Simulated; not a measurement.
Single-point calculation, with input and output: ZrSe2 (part 2 of 2)

The same run, continued: ZrSe2 (3 atoms in the cell); DFT, HSE06, plane waves, PAW, no spin polarisation; cutoff 420 eV, 6×6×2 k-mesh, fixed occupations. The structure derives from an entry of the Crystallography Open Database. The geometry comes from this level: r2scan-rvv10.

Geometry of the input (Å; fractional positions):
```
3.7894  0.0000  0.0000
-1.8947  3.2817  0.0000
0.0000  0.0000  6.1807
Zr 0.0000  0.0000  0.0000
Se 0.3333  0.6667  0.2537
Se 0.6667  0.3333  0.7463
```

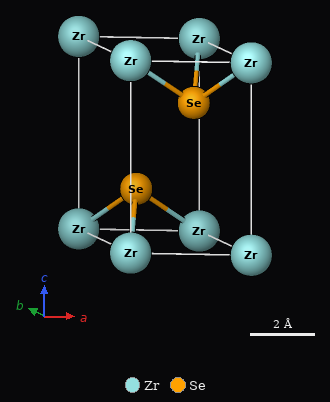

**Figure 1.** The structure as given in the input (ball-and-stick view of the cell of the calculation, seen slightly off an axis). An atom can appear more than once, as a periodic image.

```
hybrid outer 3: dexx = +5.626e-10 eV, tail = 4.71e-10 eV, Δε = 4.56e-5 eV (about 9.40e-6 eV left of the loop's levels), ΔF = 4.47e-5 eV/Å (tail 1.93e-4)
the search or the solves at the SCF's close seem to have found levels that the self-consistency loop had missed (the run counts 1). By its estimate they hold under 1e-12 electrons; where the run keeps them, the occupations were computed again with them
NSCF: frozen V_eff on 8 k-points
hybrid SCF converged: 3 outer / 15 inner (+5 warm-up), last move |dexx| = 5.63e-10 eV, tail = 4.71e-10 eV
Stability not checked: this state was not tested for a lower state beside it, because the functional holds exact exchange (a hybrid, or Hartree-Fock), whose exchange loop this test does not read (fock_operator; see scf.lower_state_search)
Free energy (F): -15131.636321 eV
Frozen-core exchange: fock
Harris-Foulkes:  -15131.636321 eV  (|F-HF|=7.82e-11)
Internal energy: -15131.636321 eV  (E = F + TS)
E sigma→0 (E₀):  -15131.636321 eV
Fermi energy:    8.395446 eV
--- Per-component energies (eV) ---
  E_band       = -1014.421262
  E_kinetic    = 567.894698
  E_local      = -5834.048142  (includes V_loc(G=0)·N_el)
  E_nonlocal   = -1116.866610
  E_hartree    = 2757.166652
  E_xc         = -298.073751
  E_vxc        = -310.439639  (∫ρ·V_xc dr)
  E_exx        = -168.043140  (= α·E_x^exact, valence–valence)
  E_paw        = -6681.473683  (= ΣΔE_a)
  E_vpaw       = 500.792393  (= ΣTr[D̂ρ^β])
  E_aug_tail   = -0.001173  (compensation charges beyond the density's cutoff)
  E_ewald      = -4355.655112
  E_core_change = -2.536059  (= ΣΔE_core)
  E_smearing   = -0.000000  (= −TS)
  E_closure    = 0.000000  (closes the sum)
  Σ components = -15131.636321   (vs F -15131.636321, Δ=0.00e0)
--- Forces (eV/Å), atoms counted from 1 ---
  atom   1  Zr    -0.00000000     0.00000000     0.00000000
  atom   2  Se     0.00000000    -0.00000000    -0.14605888
  atom   3  Se    -0.00000000    -0.00000000     0.14605888
  max |Σ_I F_I| component: 4.63e-18 eV/Å
--- Stress (GPa, compression-positive) ---
        0.171112       0.000000       0.000000
       -0.000000       0.171112       0.000000
        0.000000       0.000000       0.694540
  P = ⅓ Tr σ = 0.3456 GPa (3.456 kbar)
--- Band table (eV; the first three rows and the last of 14) ---
  k-point 0: bands = ["-44.6465", "-42.2264", "-42.2264", "-42.2260", "-42.2260", "-42.2213", "-42.2210", "-42.2176", "-42.2176", "-42.2175", "-42.2175", "-21.3021", "-21.1648", "-21.1648", "-6.1292", "-4.6927", "3.1497", "5.4023", "5.4023", "8.3475", "8.3475", "8.3954", "10.1881", "10.1881", "10.7273", "13.4627"]
  k-point 1: bands = ["-44.6464", "-42.2263", "-42.2263", "-42.2260", "-42.2260", "-42.2212", "-42.2211", "-42.2177", "-42.2177", "-42.2174", "-42.2174", "-21.3019", "-21.1648", "-21.1648", "-5.8068", "-5.1531", "4.4742", "5.4599", "5.4599", "6.0859", "8.1531", "8.1531", "10.1568", "10.1568", "11.1458", "13.9224"]
  k-point 2: bands = ["-44.6435", "-42.2264", "-42.2264", "-42.2259", "-42.2252", "-42.2212", "-42.2209", "-42.2176", "-42.2175", "-42.2175", "-42.2173", "-21.2894", "-21.2218", "-21.1772", "-5.8544", "-4.7180", "3.5632", "5.0472", "5.5341", "6.5534", "7.6147", "8.1814", "10.1382", "10.9563", "11.1551", "13.0764"]
  k-point 13: bands = ["-44.6330", "-42.2264", "-42.2261", "-42.2261", "-42.2227", "-42.2207", "-42.2207", "-42.2172", "-42.2172", "-42.2171", "-42.2170", "-21.3187", "-21.3187", "-21.2445", "-4.7504", "-4.7504", "4.2455", "4.2455", "4.6543", "5.6755", "6.1366", "6.1366", "11.0423", "11.4304", "11.4304", "14.1301"]
```

**File bands.tsv**
```
# k_distance	band_0	band_1	band_2	band_3	band_4	band_5	band_6	band_7	band_8	band_9	band_10	band_11	band_12	band_13	band_14	band_15	band_16	band_17	band_18	band_19	band_20	band_21	band_22	band_23	band_24	band_25
# fermi_ev = 8.395446
# lock_threshold_ev = 1e-6
# [0, 0, 0] at k_distance = 0.000000
# [0.5, 0, 0] at k_distance = 0.957305
# [0.3333333333, 0.3333333333, 0] at k_distance = 1.510006
# [0, 0, 0.5] at k_distance = 2.726670
# [0.5, 0, 0.5] at k_distance = 3.683975
# [0.3333333333, 0.3333333333, 0.5] at k_distance = 4.236676
# [-0.041667, 0.005208, 0] at k_distance = 5.509307
# [0, 0.5, 0.5] at k_distance = 6.621845
# levels_relative_to = fermi_ev
# free_energy_ev = -15131.636321
# largest_residual_norms_ev = 5.162e-5 7.730e-5 8.172e-5 7.881e-5 8.442e-5 6.802e-5 7.828e-5 7.397e-5 8.738e-5 6.562e-5 7.898e-5 9.732e-5 1.563e-4 1.514e-4 2.600e-4 2.775e-4 8.193e-4 8.382e-4 8.247e-4 9.511e-4 9.664e-4 1.199e-3 8.708e-4 7.022e-4 7.761e-4 6.959e-4
0.000000	-53.041922	-50.621804	-50.621804	-50.621419	-50.621419	-50.616735	-50.616448	-50.613076	-50.613076	-50.612970	-50.612970	-29.697556	-29.560253	-29.560253	-14.524642	-13.088109	-5.245712	-2.993118	-2.993118	-0.047971	-0.047971	0.000000	1.792617	1.792617	2.331856	5.067225
0.957305	-53.029979	-50.621891	-50.621695	-50.621159	-50.618731	-50.616235	-50.616211	-50.612930	-50.612845	-50.612456	-50.612283	-29.784759	-29.645690	-29.609328	-13.378433	-13.084670	-5.117376	-3.333553	-2.951947	-2.778972	-2.445330	-1.544224	1.154356	3.471841	3.869485	5.685888
1.510006	-53.028494	-50.621550	-50.621550	-50.621486	-50.618532	-50.616145	-50.616145	-50.612637	-50.612637	-50.612536	-50.612520	-29.714341	-29.714341	-29.640298	-13.143115	-13.143115	-4.186941	-3.957618	-3.957618	-2.601869	-2.601869	-2.028083	2.562691	3.480612	3.480612	4.868736
2.726670	-53.041882	-50.621754	-50.621754	-50.621467	-50.621467	-50.616661	-50.616547	-50.613160	-50.613160	-50.612887	-50.612887	-29.697304	-29.560257	-29.560257	-14.202201	-13.548515	-3.921274	-2.935586	-2.935586	-2.309568	-0.242385	-0.242385	1.761354	1.761354	2.750382	5.526942
3.683975	-53.029957	-50.621870	-50.621520	-50.621519	-50.618581	-50.616216	-50.616165	-50.613004	-50.612797	-50.612436	-50.612303	-29.784479	-29.645336	-29.609379	-13.491786	-12.945061	-5.227253	-4.086012	-2.988018	-2.833123	-1.182982	-1.129385	0.959800	3.458399	3.852783	5.292591
4.236676	-53.028479	-50.621863	-50.621573	-50.621573	-50.618142	-50.616120	-50.616120	-50.612641	-50.612641	-50.612595	-50.612487	-29.714155	-29.714155	-29.639964	-13.145888	-13.145888	-4.149949	-4.149949	-3.741139	-2.719965	-2.258857	-2.258857	2.646831	3.034983	3.034983	5.734683
5.509307	-53.041741	-50.621807	-50.621805	-50.621413	-50.621370	-50.616727	-50.616443	-50.613075	-50.613066	-50.612967	-50.612959	-29.696778	-29.563734	-29.561006	-14.508431	-13.089657	-5.221656	-3.020773	-2.984408	-0.205620	-0.113672	0.000958	1.825223	1.861709	2.355322	4.945327
6.621845	-53.029957	-50.621870	-50.621520	-50.621519	-50.618581	-50.616216	-50.616165	-50.613004	-50.612797	-50.612436	-50.612303	-29.784479	-29.645336	-29.609379	-13.491786	-12.945061	-5.227253	-4.086012	-2.988018	-2.833123	-1.182982	-1.129385	0.959800	3.458399	3.852783	5.292591
```

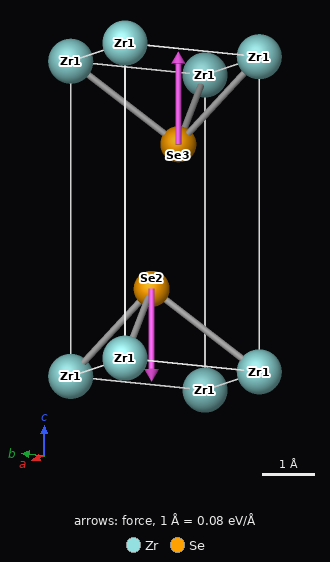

**Figure 2.** Forces on the atoms as pink arrows (ball-and-stick view of the cell of the calculation, seen at an oblique angle; atoms are numbered from 1 in the order of the input). The largest act on Se2, Se3 (0.15 eV/Å). The geometry is not a stationary point of this energy.

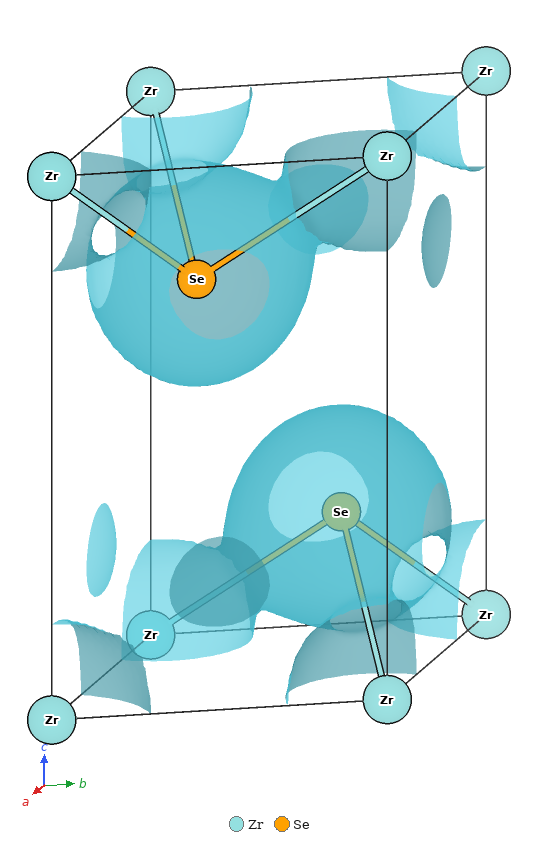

**Figure 3.** Isosurface of the valence charge density (pseudo) at 0.3 e/Å³ (cyan), seen slightly off an axis. Sticks mark near contacts. The outline is the cell set on symmetry axes. At this value the density is joined into sheets; it holds about 85 % of the electrons treated as valence (semicore included). On the grid the lowest density along these lines, outside the cores, is 0.39 e/Å³ (Zr–Se, 2.69 Å). The plotted fields are those of the smooth pseudo-waves, so they aren't physical inside the PAW spheres.

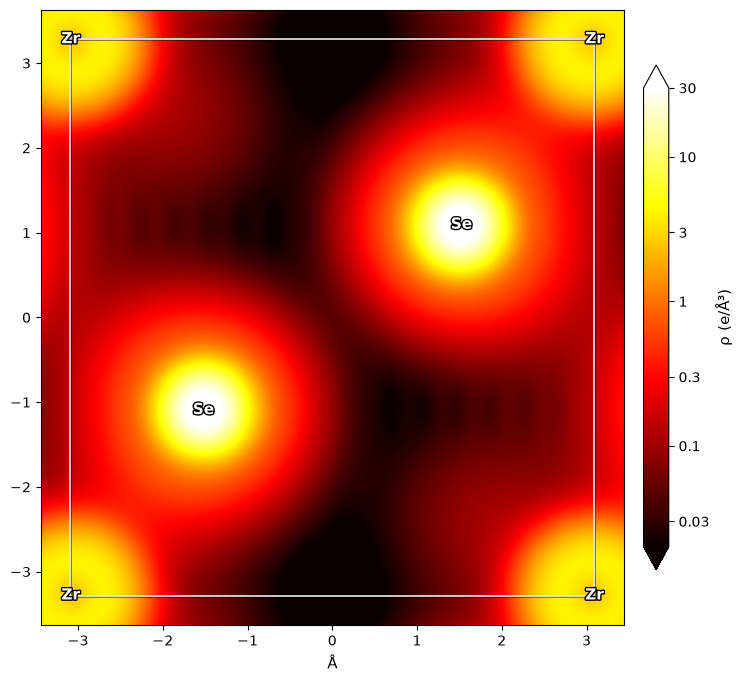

**Figure 4.** Valence electron density on the (110) plane of the conventional cell. The section cuts through Zr and Se sites. Zr–Se (2.69 Å): the density is about 0.4 e/Å³ at the midpoint. Away from the nuclei the density in this plane falls to 0.009 e/Å³ at its lowest.

Run time: the HSE06 single point behind this (3 atoms in its input) needed 50 s of wall time on 4 threads of Arm Neoverse V1, with a peak memory of 1.3 GiB. The command was `dft run input.yaml --threads 4 --pin off --max-ram 3686MiB --backend cpu --events-out ev --progress --plain --runs-dir out`. The host was shared with other jobs. The program was a development build.
